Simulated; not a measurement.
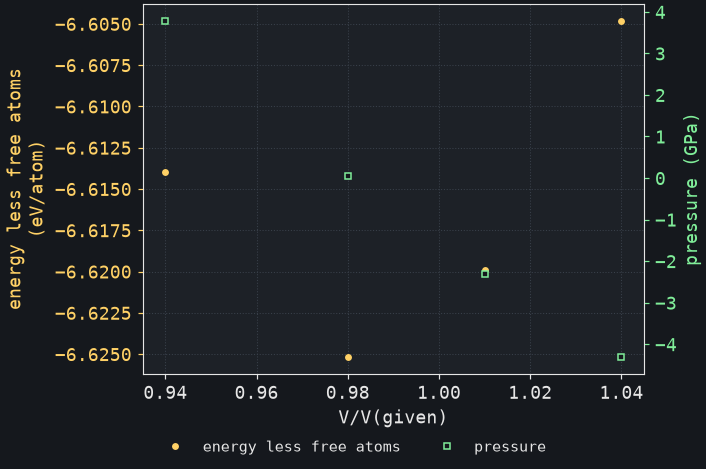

Plotted: energy less free atoms and pressure against V/V(given) for YAs, space group Fm-3m (No. 225).

Starting cell:
```cif
data_structure
_symmetry_space_group_name_H-M 'P 1'
_symmetry_Int_Tables_number 1
_cell_length_a 4.0913
_cell_length_b 4.0913
_cell_length_c 4.0913
_cell_angle_alpha 60.000
_cell_angle_beta 60.000
_cell_angle_gamma 60.000
_cell_volume 48.43
loop_
_atom_site_label
_atom_site_type_symbol
_atom_site_fract_x
_atom_site_fract_y
_atom_site_fract_z
_atom_site_occupancy
Y1 Y 0.00000 0.00000 0.00000 1
As1 As 0.50000 0.50000 0.50000 1
```

Calculation: periodic Kohn-Sham DFT of a crystal at fixed atoms, scaled to the stated factor times the given cell; pressure positive in compression, energy less spherical unpolarised free atoms. Level: PBEsol.

- method: all-electron LAPW
- relativity: scalar
- k mesh: 12×12×12
- occupations: Fermi–Dirac
- smearing width: 0.05 eV
- basis error target: 0.25 (meV/atom)
- nucleus: Gaussian

V(given) is 24.21 Å³/atom.

The point at V/V(given) 1.00 is left out of the plot. What does the calculation give there?

| V/V(given) | energy less free atoms (eV/atom) | pressure (GPa) |
| --- | --- | --- |
| 1.00 | −6.6229 | −1.562 |

Timing: 5 timed runs behind this (inputs of 2 atoms) needed 27 to 41 s of wall time each (median 33 s), on one thread of Arm Neoverse V1. Launch command: `dft run input.yaml --threads 1 --pin off --max-ram 3072MiB --backend cpu --events-out ev --progress --plain --runs-dir out`. The hosts were shared with other jobs. The program was a development build.
